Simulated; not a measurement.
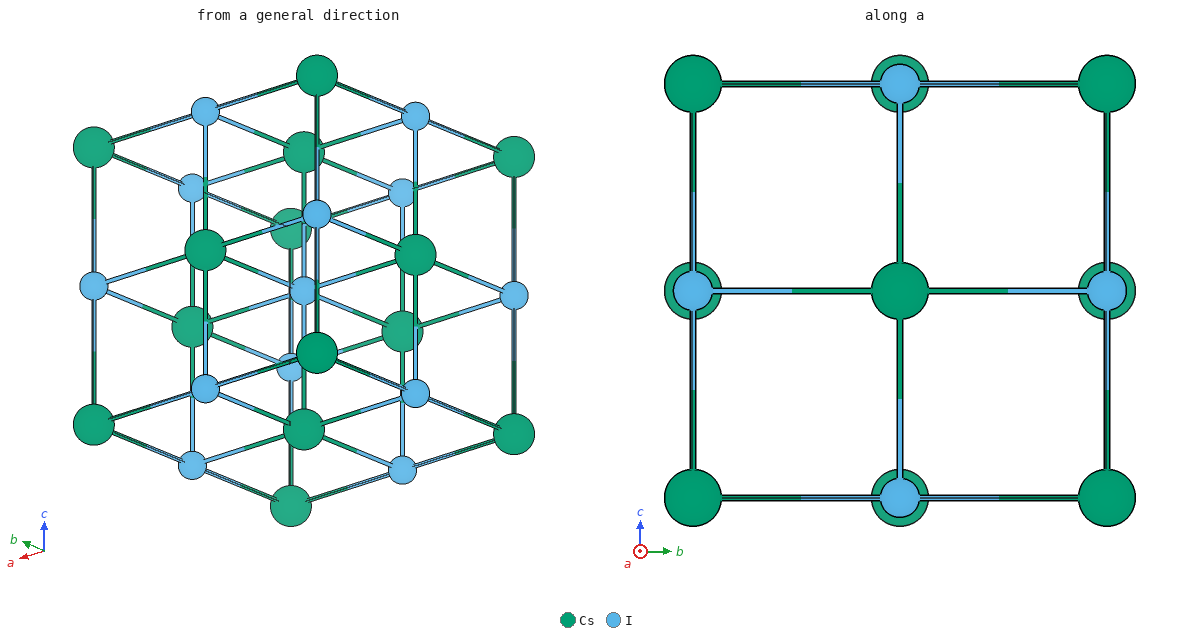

Crystal structure, ball-and-stick style, seen from a general direction and along the a axis. Atoms at the boundary of the conventional unit cell (the box) are drawn once for each face, edge or corner they touch.

Question: What is the formula unit?

Answer: CsI. The cell holds 4 Cs, 4 I, counting shared atoms by their share.

Question: What lattice type does the structure have?

Answer: Face-centred cubic.

Question: Name the space group.

Answer: Fm-3m (No. 225), with Cs on 4a and I on 4b.

Question: To which structure type does it belong?

Answer: Rock salt (NaCl type).

Question: What are the neighbours of I?

Answer: Six Cs in an octahedral arrangement.

Question: What is the topology of the bonding, in broad terms?

Answer: The bonds build a three-dimensional framework.

Starting structure: a structure listed in the Materials Project. Earlier steps of the study may have refined or changed the cell and positions. The program was used for an electronic-structure calculation on it.

Time and hardware: the PBE single point behind this (2 atoms in its input) took 2.5 s of wall time on one thread (processor not recorded). Launch command: `dft run input.yaml --threads 1 --pin off --max-ram 1228MiB --backend cpu --events-out ev --progress --plain --runs-dir out`. The program was a development build.
